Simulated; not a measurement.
System: MnI₂, space group P-3m1, 6 atoms in the cell, MnI2 type.

```cif
data_structure
_symmetry_space_group_name_H-M 'P 1'
_symmetry_Int_Tables_number 1
_cell_length_a 4.1600
_cell_length_b 4.1600
_cell_length_c 13.6400
_cell_angle_alpha 90.000
_cell_angle_beta 90.000
_cell_angle_gamma 120.000
_cell_volume 204.42
loop_
_atom_site_label
_atom_site_type_symbol
_atom_site_fract_x
_atom_site_fract_y
_atom_site_fract_z
_atom_site_occupancy
Mn1 Mn 0.00000 0.00000 0.00000 1
I1 I 0.33333 0.66667 0.12500 1
I2 I 0.66667 0.33333 0.37500 1
Mn2 Mn 0.00000 0.00000 0.50000 1
I3 I 0.33333 0.66667 0.62500 1
I4 I 0.66667 0.33333 0.87500 1
```

Method: DFT r2SCAN+U+J, scalar-relativistic, plane waves, PAW, U = 2 eV, J = 0.9 eV on Mn d, spin-polarised, 5×5×2 k mesh, 500 eV cutoff.

How will the Mn d shell be filled?

Counting eigenvalues over 0.6 as filled, Mn (atom A) has 5 filled d states (d⁵), 5 up and 0 down, high spin; the eigenvalues sum to 5.3; Mn (atom B) has 5 filled d states (d⁵), 0 up and 5 down, high spin; the eigenvalues sum to 5.3. The small eigenvalues come from mixing with neighbours' orbitals.

Start of the run: from atoms, default search. Such runs often end in metastable states, so this need not be the lowest one. The atoms aren't at rest in this cell (largest force 0.3 eV/Å), so the relaxed material can differ.

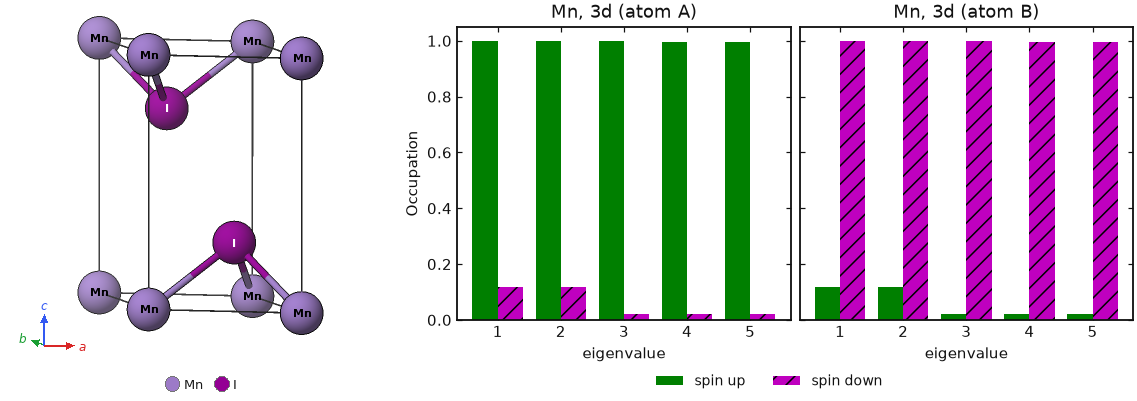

Eigenvalues of the local occupation matrix of the d shell, one panel for each unlike atom (Löwdin-orthogonalised atomic projectors). The structure is drawn too.

The run behind this (6 atoms in its input) needed 19 s of wall time on 8 threads of Arm Neoverse V1, with a peak memory of 1.5 GiB. Command: `dft run input.yaml --threads 8 --pin off --max-ram 12288MiB --backend cpu --events-out ev --progress --plain --runs-dir out`. The host was shared with other jobs. The program was a development build.
